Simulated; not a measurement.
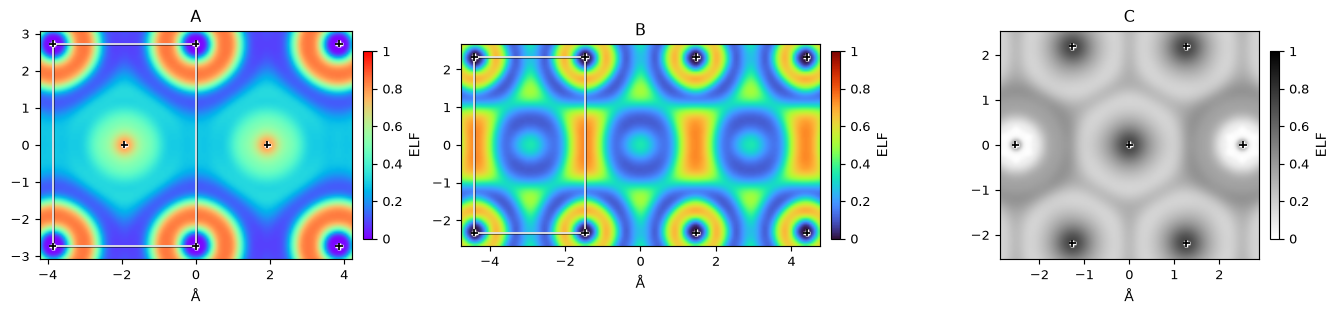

The electron localisation function of 3 systems, each on a plane through atoms (crosses mark nuclei in the plane).

Level of theory: DFT PBE, scalar-relativistic, plane waves, PAW.

System 1: LaHg, the (011̄) plane of the conventional cell. Space group Pm-3m; computed pressure about 2 GPa in this cell; computed without spin polarisation.

```xyz
2
Lattice="3.8640 0.0000 0.0000 0.0000 3.8640 0.0000 0.0000 0.0000 3.8640" Properties=species:S:1:pos:R:3 pbc="T T T"
La    1.9320    1.9320    1.9320
Hg    0.0000    0.0000    0.0000
```

System 2: Ni3Ge, the (111) plane of the conventional cell. Space group Pm-3m; a structure from a database of computed crystals, not necessarily the ambient phase; computed without spin polarisation.

```cif
data_structure
_symmetry_space_group_name_H-M 'P 1'
_symmetry_Int_Tables_number 1
_cell_length_a 3.5779
_cell_length_b 3.5779
_cell_length_c 3.5779
_cell_angle_alpha 90.000
_cell_angle_beta 90.000
_cell_angle_gamma 90.000
_cell_volume 45.80
loop_
_atom_site_label
_atom_site_type_symbol
_atom_site_fract_x
_atom_site_fract_y
_atom_site_fract_z
_atom_site_occupancy
Ni1 Ni 0.50000 0.00000 0.50000 1
Ni2 Ni 0.00000 0.50000 0.50000 1
Ni3 Ni 0.50000 0.50000 0.00000 1
Ge1 Ge 0.00000 0.00000 0.00000 1
```

System 3: Ti, the (100) plane of the conventional cell. Space group P6₃/mmc; computed without spin polarisation.

```
CELL_PARAMETERS angstrom
2.93858 0.00000 0.00000
-1.46929 2.54489 0.00000
0.00000 0.00000 4.65043
ATOMIC_POSITIONS crystal
Ti 0.33333 0.66667 0.25000
Ti 0.66667 0.33333 0.75000
```

**Match each panel to its system.**

Panel A is system 1, LaHg: the plane holds La and Hg. La–Hg (3.35 Å): the ELF is about 0.15 at the midpoint (no localised pair shows between them). Panel B is system 3, Ti: the plane holds Ti. Ti–Ti (2.94 Å): the ELF is about 0.25 at the midpoint; no shared electron pair shows on this line. Panel C is system 2, Ni3Ge: the plane holds Ni and Ge. Ni–Ni (2.53 Å): the ELF is about 0.25 at the midpoint (no shared electron pair shows on this line).

Run times: 3 timed runs behind this (PBE single point; inputs of 2 to 4 atoms) took 6.5 to 60 s of wall time each, on one thread (processor not recorded). Launch command: `dft run input.yaml --threads 1 --pin off --max-ram 2560MiB --backend cpu --events-out ev --progress --plain --runs-dir out`. The program was a development build.
